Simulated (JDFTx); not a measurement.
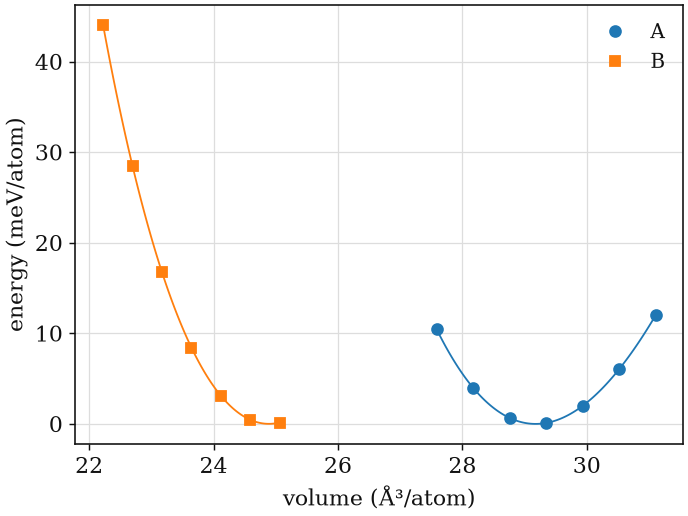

The figure compares two calculations of the energy against volume, each curve from its own zero. The first is for AgI, space group Fm-3m (No. 225).

The cell holds 2 atoms.

Method: plane-wave DFT, no spin polarisation; energies at scaled volumes of the given cell, shape and fractions fixed, counted from the fit's minimum, third-order Birch-Murnaghan fit (JDFTx 1.7.0 (patched build)). Level: PBE.

k mesh 8×8×8; occupations Fermi–Dirac; smearing width 0.05 eV; potentials PseudoDojo SR PBE 0.5 standard; wave cutoff 1116 eV; density cutoff 4463 eV.

In the second, I is replaced by Br on all its sites, which gives AgBr in the same structure.

Question: Which of A and B is the second calculation, and what did the change do?

Answer: B. The equilibrium volume falls from 29.18 to 24.89 Å³/atom (−15 %) and the bulk modulus rises from 34.4 to 38.8 GPa (+13 %).

For both, limits of the calculation: empty levels loose; forces may be off by hundredths of eV/Å.

V0 and the bulk modulus come from third-order Birch–Murnaghan fits.
